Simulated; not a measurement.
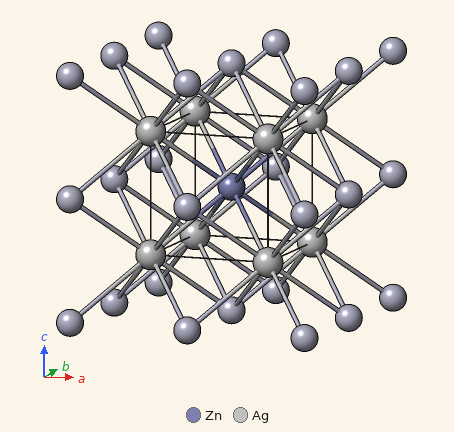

An orthographic ball-and-stick view of the structure, slightly off an axis. The lines enclose the conventional unit cell; boundary atoms appear with their images. Outside the box, the atoms bonded to those within are drawn, in fainter colours.

ZnAg, caesium chloride (CsCl, B2) type, space group Pm-3m (No. 221), a = 3.183 Å, b = 3.183 Å, c = 3.183 Å, α = 90.00°, β = 90.00°, γ = 90.00°. The model was built from a structure as deposited in the Crystallography Open Database. Earlier steps of the study may have refined or changed the cell and positions. It was run through an electronic-structure code as a DFT input.

This one geometry was computed with an electronic-structure code (DFT, plane waves, PAW) at four levels of theory: PBE, PBEsol, r2SCAN and PBE with spin-orbit coupling.

Q: Which level gives the highest pressure at this volume, and what does that say about its equilibrium volume?

A: Highest: PBE (0.0 GPa) and PBE with spin-orbit coupling (-0.1 GPa), which points to the largest equilibrium volume. Lowest, with the smallest volume: PBEsol (-6.2 GPa). Levels within 0.5 GPa of each other can't be told apart.

Q: How does the band gap change with the level of theory?

A: All levels give a metal.

Q: Collect the results in a table.

A:
| level | cutoff (eV) | k-mesh of the run's cell | gap (eV) | pressure (GPa) |
| --- | --- | --- | --- | --- |
| PBE | 420 | 14×14×14 | metal | 0.0 |
| PBEsol | 420 | 14×14×14 | metal | -6.2 |
| r2SCAN | 500 | 14×14×14 | metal | -4.0 |
| PBE with spin-orbit coupling | 420 | 14×14×14 | metal | -0.1 |

Gaps are taken on the k-mesh, the band path or extra points of each run.

Wall time of the runs with 2 atoms in the input: PBE single point, 23 s; PBEsol single point, 24 s; r2SCAN single point, 34 s; PBE single point with spin-orbit coupling, 44 s. They ran on one thread (processor not recorded). This isn't a like-for-like benchmark. The program was a development build.
